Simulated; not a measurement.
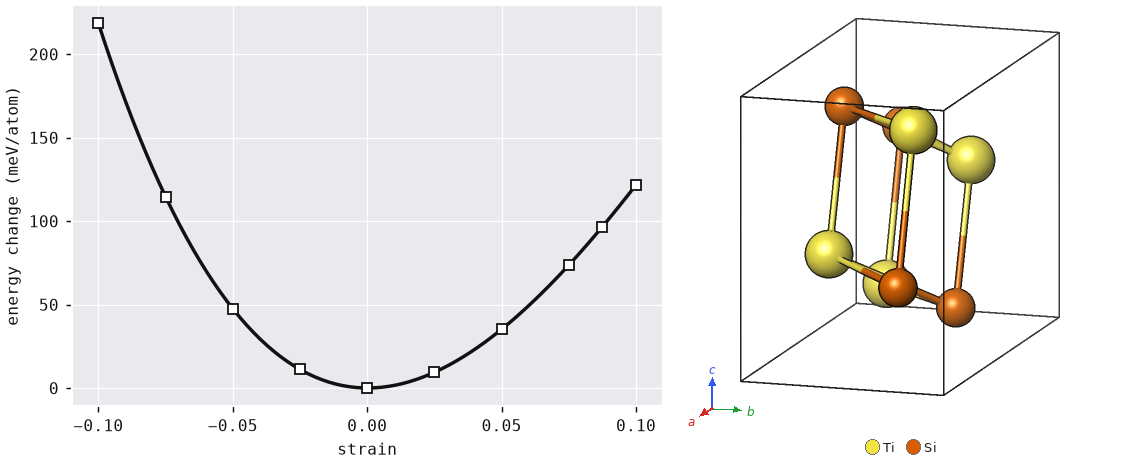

The picture above shows the energy change against strain for TiSi, space group Pnma (No. 62). The cell is drawn beside the plot.

Starting cell:
```xyz
8
Lattice="6.4518 0.0000 0.0000 0.0000 3.6224 0.0000 0.0000 0.0000 4.9638" Properties=species:S:1:pos:R:3 pbc="T T T"
Ti    4.3621    0.9056    1.8395
Ti    2.0897    2.7168    3.1243
Ti    5.3156    2.7168    4.3214
Ti    1.1362    0.9056    0.6424
Si    3.5106    0.9056    4.2372
Si    2.9412    2.7168    0.7266
Si    6.1672    2.7168    1.7553
Si    0.2847    0.9056    3.2085
```

How it was computed, with an electronic-structure code: homogeneous strain of a crystal along one Voigt pattern with engineering shear, fractional coordinates fixed, by plane-wave density functional theory with PAW datasets, free energies less that of the undisturbed cell; scalar-relativistic. Level: PBEsol, no spin polarisation.

| setting | value |
| --- | --- |
| wave cutoff | 420 eV |
| k mesh | 6×12×8 |
| occupations | Gaussian |
| smearing width | 0.15 eV |
| k shift | (0, 0, 0) (mesh steps) |
| start | relaxed |
| strain pattern | (0, 0, 1, 0, 0, 0) (xx yy zz yz xz xy with engineering shear) |

Is the given structure stable along this path?

Yes: the energy rises on both sides of the starting structure, which is therefore a minimum along this path.

Which elastic constant follows from the slope of the stress, and how large is it?

The slope of stress against strain at the start, which at zero pressure is the clamped-ion constant C33, is 362 GPa.

Time and hardware: 10 of the runs behind this (PBEsol single point; inputs of 8 atoms) took 21 to 44 s of wall time each (median 35 s), on 2 threads of Arm Neoverse N1 or Intel Xeon Platinum 8259CL (Skylake/Cascade Lake). Launch command: `dft run input.yaml --threads 2 --pin off --max-ram 5120MiB --backend cpu --events-out ev --progress --plain --runs-dir out`. The hosts were shared, and the program was a development build.
